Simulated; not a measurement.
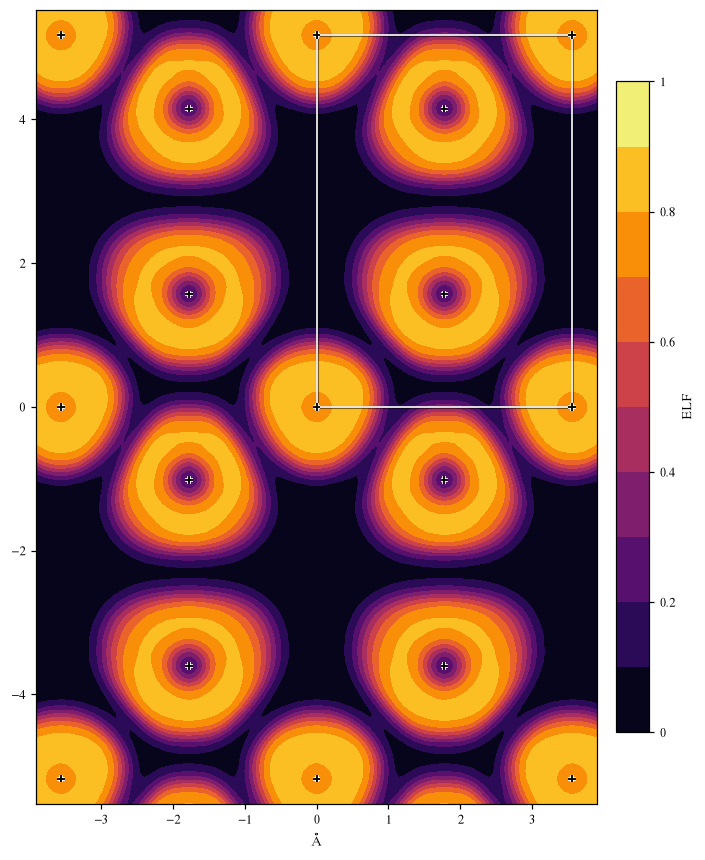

The ELF on a plane through atoms (crosses mark nuclei in the plane).

Level of theory: Kohn-Sham DFT of a periodic cell, PBE0, built-in PAW.

Candidates:
A. SnO$_{2}$, a = 4.74 Å, b = 4.74 Å, c = 3.19 Å, α = 90.00°, β = 90.00°, γ = 90.00°. Space group P4₂/mnm.
B. HfO$_{2}$, a = 3.56 Å, b = 3.56 Å, c = 5.17 Å, α = 90.00°, β = 90.00°, γ = 90.00°. Space group P4₂/nmc; a cell that goes back to a database of computed crystals (as listed there, or changed since), not necessarily the ambient phase; computed pressure about 4 GPa in this cell.
C. BN, a = 2.50 Å, b = 2.50 Å, c = 6.64 Å, α = 90.00°, β = 90.00°, γ = 120.00°. Space group P6₃/mmc.

Which system is this?

Candidate B: HfO$_{2}$ on the (100) plane of the conventional cell, which holds Hf and O. Hf–O (2.05 Å): the ELF peaks at about 0.85 in the valence shell of O, 0.6 Å from its nucleus, and drops to about 0.20 between the two atoms: no shared electron pair shows on this line. Hf–O (2.37 Å): the ELF peaks at about 0.85 in the valence shell of O, 0.6 Å from its nucleus, and drops to about 0.10 between the two atoms; no localised pair shows between them.

Time and hardware: 3 timed runs behind this (PBE0 band structure; inputs of 4 to 6 atoms) needed 30 s to 2.3 min of wall time each, on one NVIDIA H100 GPU, with 2 threads of AMD EPYC 7R13 (Zen 3). The hosts were shared, and the program was a development build.
